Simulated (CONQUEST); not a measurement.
## Energy of TiS along an even scaling of the cell

System: TiS (P-6m2, 4 atoms in the cell).
Method: Kohn-Sham DFT of a periodic cell, PBE, PseudoDojo NC PBE, no spin polarisation (CONQUEST 1.3).

The 7 runs differ only in the geometry, by an even scaling of the cell at fixed fractional positions. The structure derives from a Materials Project entry.

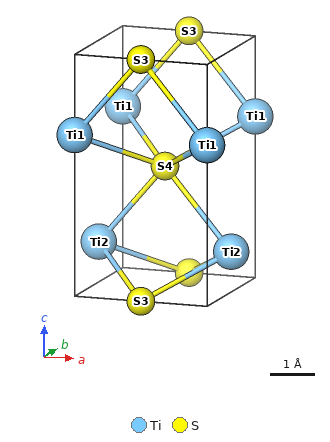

Figure 1. The structure of run 4 (ball-and-stick view of the cell of the calculation, seen slightly off an axis; atoms are numbered from 1 in the order of the input).

### Input of run 4
```
IO.Title TiS
IO.Coordinates coords.dat
IO.FractionalAtomicCoords T
IO.Iprint 2
IO.Iprint_init 1
General.NumberOfSpecies 2
General.PseudopotentialType hamann
AtomMove.TypeOfRun static
AtomMove.FullStress T
Grid.PointsAlongX 36
Grid.PointsAlongY 36
Grid.PointsAlongZ 60
DM.SolutionMethod diagon
Diag.MPMesh T
Diag.GammaCentred T
Diag.MPMeshX 8
Diag.MPMeshY 8
Diag.MPMeshZ 5
Diag.kT 0.00183747
minE.SCTolerance 1e-6
SC.MaxIters 100
IO.AtomChargeOutput T
%block ChemicalSpeciesLabel
1 47.880 Ti
2 32.070 S
%endblock
```

Command:
```bash
Conquest
```

Lattice vectors (Å) and fractional positions of run 4:
```
   3.217062    0.000000    0.000000
   0.000000    3.267171    0.000000
   0.000000    0.000000    5.658906
Ti  0.000000  0.000000  0.666667
Ti  0.000000  0.500000  0.166667
S   0.500000  0.000000  0.000000
S   0.500000  0.500000  0.500000
```

Run 5 has the same physical settings and fractional positions; its lattice vectors (Å) are:
```
   3.238368    0.000000    0.000000
   0.000000    3.288808    0.000000
   0.000000    0.000000    5.696383
```

### Results, with one run withheld

```csv
run,volume per atom (Å³),"free energy per atom, from the lowest run given (meV)",pressure (GPa)
1,13.978,39.11,12.63
2,14.275,19.55,8.56
3,14.572,6.54,5.24
4,14.870,0.00,1.92
5,15.167,?,?
6,15.465,2.94,−3.43
7,15.762,11.19,−5.63
```

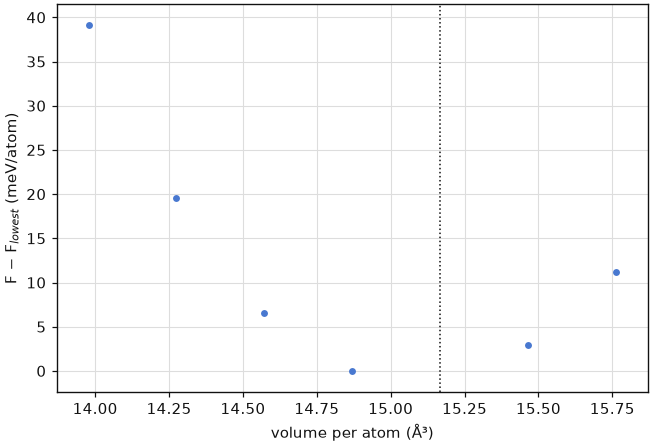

Figure 2. Free energy per atom of the runs given; the dotted line marks run 5.

Estimate the energy of run 5 from the others.

A cubic polynomial in V^(−2/3) (the Birch–Murnaghan form), fitted to the 6 runs given, misses them by at most 0.12 meV per atom. With x = V^(−2/3) − 0.16591 Å⁻², it reads F = 1.0878 + 2289.5 x + 5.5896e+05 x² + 1.0954e+06 x³ (meV per atom). At run 5 it gives −1.04 meV per atom, and the run itself gives −1.00. The slope of the fit gives a pressure −dF/dV of −0.82 GPa there, and the run prints −0.80 GPa. The fit has its minimum at 15.078 Å³ per atom, where V d²F/dV² gives 140 GPa. Cell shape and fractional positions are held, so this is the stiffness under even scaling; the relaxed bulk modulus wasn't computed.

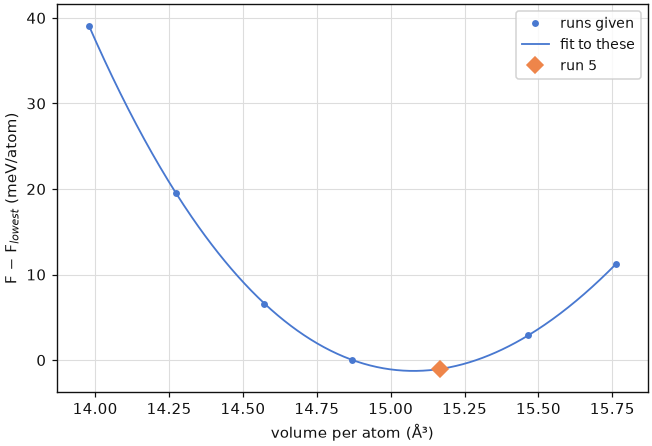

Figure 3. The fit and the withheld run.

### Some lines of the output (run 5)
```
[...]
          DFT Total Energy                 :      -140.961471882304409 Ha
          Free Energy (E-TS)               :      -140.975734822935806 Ha
          DFT Total Energy                 :      -140.974257788778885 Ha
          Free Energy (E-TS)               :      -140.975467754266077 Ha
          DFT Total Energy                 :      -140.975198728136519 Ha
          Free Energy (E-TS)               :      -140.975454631395053 Ha
          DFT Total Energy                 :      -140.975230639899564 Ha
          Free Energy (E-TS)               :      -140.975454580987190 Ha
          DFT Total Energy                 :      -140.975230686593591 Ha
          Free Energy (E-TS)               :      -140.975454294612689 Ha
          DFT Total Energy                 :      -140.975230503427412 Ha
      | Free Energy as E-TS      =      -140.975454294612689 Ha
      |* DFT total energy        =      -140.975230503427412 Ha
    force: Average pressure:     -0.79703662 GPa
```

Notes: With a small basis of atomic orbitals these values can differ much from converged plane-wave results.

Cost: 7 timed runs behind this (PBE equation of state) took 87 s to 1.8 min of wall time each (median 91 s), on one thread of Intel Xeon 6975P-C (Granite Rapids). The hosts were shared with other jobs, which can slow a run.
